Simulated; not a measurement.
**From C to B**

System: C (Cmme, 4 atoms in the cell).
Method of run A: DFT LDA, scalar-relativistic, plane waves, PAW, no spin polarisation.
System of run B: B (Fmmm, 4 atoms in the cell).

On run A: The structure derives from a Materials Project entry. On run B: The structure was made by swapping elements on the sites of another compound; it need not be a known phase. It belongs to a series of runs on one base structure; here: C -> B on all its sites. Text and figures count atoms from 1; the logs count them from 0 in places.

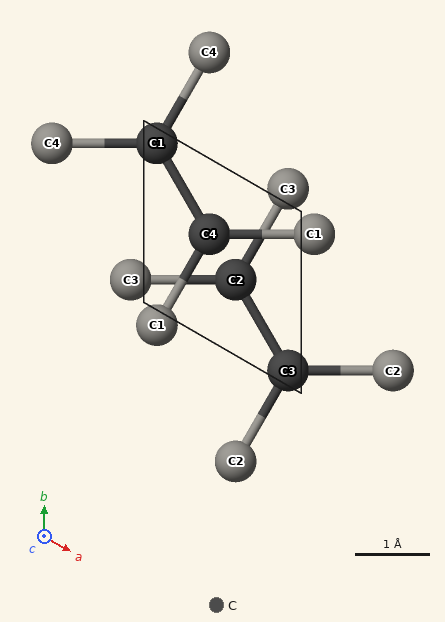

The structure as given in the input (ball-and-stick view of the cell of the calculation, along the c axis; neighbours outside the cell are drawn fainter; atoms are numbered from 1 in the order of the input). Near neighbours in the crystal (not all of them lie inside the picture): C has 3 C at 1.42 Å.

**The input, run A**
```yaml
crystal:
  lattice:
    - [1.22804797, -2.12706182, 0.0]
    - [1.22804797, 2.12706182, 0.0]
    - [0.0, 0.0, 7.17326776]
  atoms:
    - { symbol: C, position: [0.08337946, 0.91662054, 0.7531376] }
    - { symbol: C, position: [0.58337946, 0.41662054, 0.2468624] }
    - { symbol: C, position: [0.91662054, 0.08337946, 0.2468624] }
    - { symbol: C, position: [0.41662054, 0.58337946, 0.7531376] }
basis:
  ecutwfc: 420
kpoints:
  mp_grid: { grid: [12, 12, 4] }
hamiltonian:
  xc: lda
scf:
  occupations: { method: gaussian, width: 0.1 }
output:
  forces: true
  stress: true
  eigenvalues: true
```

Command:
```bash
dft run input.yaml --threads 1 --pin off --max-ram 2560MiB --backend cpu --events-out ev --progress --plain --runs-dir out
```

Hardware: 1 thread of Intel Xeon @ 2.50GHz (Skylake/Cascade Lake), 189 GiB of memory available, shared host.

**Output, shortened to warnings, some set-up lines, iterations and results (run A)**
```
Basis set: ecut = 420 eV, 713 PW (Γ)
Symmetry: 8 space group operations
k-points: 129 of 576
Initial density: superposition of atomic densities (neutral atoms: chi_scale 0, normalization atom), corrected by the library's trained network
[...]
SCF iter   1: F=—  HF=-971.907506 eV  |F-HF|=—  |Δ(HF+E_count)|=         —  Δρ=6.15e-3  dr2=4.71e-3  ethr=1.77e-3  ⟨swp⟩=5.3  Hψ=8542  notcnv=0
SCF iter   2: F=—  HF=-971.906469 eV  |F-HF|=—  |Δ(HF+E_count)|=   1.04e-3  Δρ=7.83e-4  dr2=2.71e-4  ethr=2.94e-5  ⟨swp⟩=2.2  Hψ=3650  notcnv=0
SCF iter   3: F=—  HF=-971.906365 eV  |F-HF|=—  |Δ(HF+E_count)|=   1.04e-4  Δρ=2.52e-4  dr2=5.44e-5  ethr=1.69e-6  ⟨swp⟩=2.0  Hψ=2513  notcnv=0
SCF iter   4: F=—  HF=-971.906348 eV  |F-HF|=—  |Δ(HF+E_count)|=   1.72e-5  Δρ=8.21e-5  dr2=7.27e-6  ethr=3.40e-7  ⟨swp⟩=2.2  Hψ=2221  notcnv=0
SCF iter   5: F=—  HF=-971.906346 eV  |F-HF|=—  |Δ(HF+E_count)|=   2.18e-6  Δρ=1.75e-5  dr2=2.45e-7  ethr=4.54e-8  ⟨swp⟩=2.8  Hψ=2256  notcnv=0
SCF iter   6: F=-971.906346 eV  HF=-971.906346 eV  |F-HF|=3.75e-9  |Δ(HF+E_count)|=   7.33e-8  Δρ=1.92e-6  dr2=4.27e-9  ethr=6.25e-10  ⟨swp⟩=5.4  Hψ=6222  notcnv=0
SCF 1 converged in 6 iterations: F = -971.906346 eV  dr2 = 4.27e-9
SCF converged after 6 iterations
Free energy (F): -971.906346 eV
Harris-Foulkes:  -971.906346 eV  (|F-HF|=3.75e-9)
Internal energy: -971.905340 eV  (E = F + TS)
E sigma→0 (E₀):  -971.905843 eV
Entropy (-TS):   -0.001005 eV (-0.251 meV/atom)
Fermi energy:    6.051266 eV
--- Per-component energies (eV) ---
  E_band       = -48.572001
  E_kinetic    = 364.311933
  E_local      = -691.585818  (includes V_loc(G=0)·N_el)
  E_nonlocal   = 113.845875
  E_hartree    = 216.005868
  E_xc         = -190.112493
  E_vxc        = -236.358112  (∫ρ·V_xc dr)
  E_paw        = -367.668686  (= ΣΔE_a)
  E_vpaw       = -30.797280  (= ΣTr[D̂ρ^β])
  E_aug_tail   = 0.000035  (compensation charges beyond the density's cutoff)
  E_ewald      = -416.953384
  E_core_change = 0.251330  (= ΣΔE_core)
  E_smearing   = -0.001005  (= −TS)
  E_closure    = 0.000000  (closes the sum)
  Σ components = -971.906346   (vs F -971.906346, Δ=0.00e0)
--- Forces (eV/Å), atoms counted from 1 ---
  atom   1  C      0.00000000     0.02543142    -0.00178926
  atom   2  C      0.00000000     0.02543142     0.00178926
  atom   3  C     -0.00000000    -0.02543142     0.00178926
  atom   4  C     -0.00000000    -0.02543142    -0.00178926
  max |Σ_I F_I| component: 2.22e-16 eV/Å
--- Stress (GPa, compression-positive) ---
       -5.157385      -0.000000       0.000000
       -0.000000      -5.388579      -0.000000
        0.000000      -0.000000      -1.215292
  P = ⅓ Tr σ = -3.9204 GPa (-39.204 kbar)
```

The input of run B differs as follows (lines with − go, lines with + come):
```diff
-    - [1.22804797, -2.12706182, 0.0]
-    - [1.22804797, 2.12706182, 0.0]
-    - [0.0, 0.0, 7.17326776]
+    - [1.2996625387, -2.2498361641, 0.0]
+    - [1.2996625387, 2.2498361641, 0.0]
+    - [0.0, 0.0, 7.158836775]
-    - { symbol: C, position: [0.08337946, 0.91662054, 0.7531376] }
-    - { symbol: C, position: [0.58337946, 0.41662054, 0.2468624] }
-    - { symbol: C, position: [0.91662054, 0.08337946, 0.2468624] }
-    - { symbol: C, position: [0.41662054, 0.58337946, 0.7531376] }
+    - { symbol: B, position: [0.0833017589, 0.9166982411, 0.7500092796] }
+    - { symbol: B, position: [0.5833017589, 0.4166982411, 0.2499907204] }
+    - { symbol: B, position: [0.9166982411, 0.0833017589, 0.2499907204] }
+    - { symbol: B, position: [0.4166982411, 0.5833017589, 0.7500092796] }
-  mp_grid: { grid: [12, 12, 4] }
+  mp_grid: { grid: [8, 8, 4] }
```

How does run B compare with run A?

The total energies belong to different systems, so their difference says nothing on which is more stable or more accurate. The pressure goes from −3.92 to 48.99 GPa. The volume per atom goes from 9.37 to 10.47 Å³. The number of SCF iterations is the same. The irreducible k-points go from 129 to 63. The plane waves at Γ go from 713 to 845. On the same kind of shared host run B took about 0.27 times as long.

**Output, shortened to warnings, some set-up lines, iterations and results (run B)**
```
Warning: the atoms were moved onto the symmetric positions of the space group found under crystal.symmetry.tolerance 1.0e-5 (fractional; no operation is sought that the atoms, as they stand in a round, miss by more than twice it, and no atom is moved by as much as it), and the run uses the moved positions. Before a round's move an operation carried an atom to 1.33e-4 Å from where it should land, …
Basis set: ecut = 420 eV, 845 PW (Γ)
Symmetry: 16 space group operations
k-points: 63 of 256
Initial density: superposition of atomic densities (neutral atoms: chi_scale 0, normalization atom), corrected by the library's trained network
[...]
SCF iter   1: F=—  HF=-591.404384 eV  |F-HF|=—  |Δ(HF+E_count)|=         —  Δρ=5.55e-3  dr2=7.83e-3  ethr=1.77e-3  ⟨swp⟩=5.9  Hψ=4138  notcnv=0
SCF iter   2: F=—  HF=-591.402480 eV  |F-HF|=—  |Δ(HF+E_count)|=   1.90e-3  Δρ=2.47e-3  dr2=1.02e-3  ethr=6.53e-5  ⟨swp⟩=1.3  Hψ=1200  notcnv=0  defer=1
SCF iter   3: F=—  HF=-591.402336 eV  |F-HF|=—  |Δ(HF+E_count)|=   1.44e-4  Δρ=4.01e-4  dr2=1.86e-5  ethr=8.47e-6  ⟨swp⟩=2.0  Hψ=904  notcnv=0  defer=1
SCF iter   4: F=—  HF=-591.402338 eV  |F-HF|=—  |Δ(HF+E_count)|=   2.19e-6  Δρ=1.28e-5  dr2=8.32e-8  ethr=1.55e-7  ⟨swp⟩=1.7  Hψ=715  notcnv=0  defer=1
SCF iter   5: F=-591.402338 eV  HF=-591.402338 eV  |F-HF|=2.23e-10  |Δ(HF+E_count)|=   1.79e-8  Δρ=2.03e-6  dr2=1.18e-9  ethr=6.93e-10  ⟨swp⟩=2.1  Hψ=978  notcnv=0  defer=1
SCF iter   6: F=-591.402338 eV  HF=-591.402338 eV  |F-HF|=2.73e-12  |Δ(HF+E_count)|=  3.75e-11  Δρ=1.69e-7  dr2=8.01e-12  ethr=9.87e-12  ⟨swp⟩=2.5  Hψ=2821  notcnv=0
SCF 1 converged in 6 iterations: F = -591.402338 eV  dr2 = 8.01e-12
SCF converged after 6 iterations
Free energy (F): -591.402338 eV
Harris-Foulkes:  -591.402338 eV  (|F-HF|=2.73e-12)
Internal energy: -591.394973 eV  (E = F + TS)
E sigma→0 (E₀):  -591.398656 eV
Entropy (-TS):   -0.007365 eV (-1.841 meV/atom)
Fermi energy:    3.379336 eV
--- Per-component energies (eV) ---
  E_band       = -14.468205
  E_kinetic    = 203.513825
  E_local      = -275.536137  (includes V_loc(G=0)·N_el)
  E_nonlocal   = 61.418471
  E_hartree    = 81.283776
  E_xc         = -128.043346
  E_vxc        = -152.051955  (∫ρ·V_xc dr)
  E_paw        = -292.383220  (= ΣΔE_a)
  E_vpaw       = -14.379926  (= ΣTr[D̂ρ^β])
  E_aug_tail   = -0.000016  (compensation charges beyond the density's cutoff)
  E_ewald      = -241.831664
  E_core_change = 0.183337  (= ΣΔE_core)
  E_smearing   = -0.007365  (= −TS)
  E_closure    = 0.000000  (closes the sum)
  Σ components = -591.402338   (vs F -591.402338, Δ=0.00e0)
--- Forces (eV/Å), atoms counted from 1 ---
  atom   1  B      0.00000000     0.01346899    -0.00000000
  atom   2  B      0.00000000     0.01346899    -0.00000000
  atom   3  B     -0.00000000    -0.01346899     0.00000000
  atom   4  B     -0.00000000    -0.01346899     0.00000000
  max |Σ_I F_I| component: 1.39e-17 eV/Å
--- Stress (GPa, compression-positive) ---
       74.295414      -0.000000      -0.000000
       -0.000000      74.382648      -0.000000
       -0.000000      -0.000000      -1.709395
  P = ⅓ Tr σ = 48.9896 GPa (489.896 kbar)
```

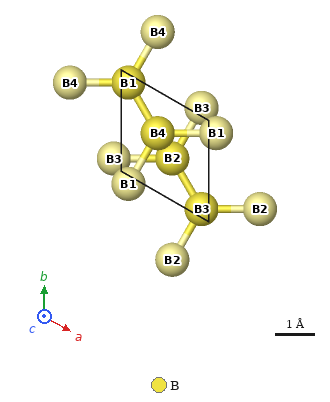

The input structure of run B (ball-and-stick view of the cell of the calculation, along the c axis; neighbours outside the cell are drawn fainter; atoms are numbered from 1 in the order of the input).

**The two runs side by side**

```csv
quantity,run A,run B
outcome,converged,converged
free energy per atom (eV),−242.9766,−147.8506
"energy per atom, smearing taken to zero (eV)",−242.9765,−147.8497
pressure (GPa),−3.92,48.99
volume per atom (Å³),9.37,10.47
largest force (eV/Å),0.025,0.013
SCF iterations,6,6
irreducible k-points,129,63
plane waves at Γ,713,845
wall time (shared host),11 s,2.9 s
```

For run B: Warnings: the structure was made exactly symmetric.
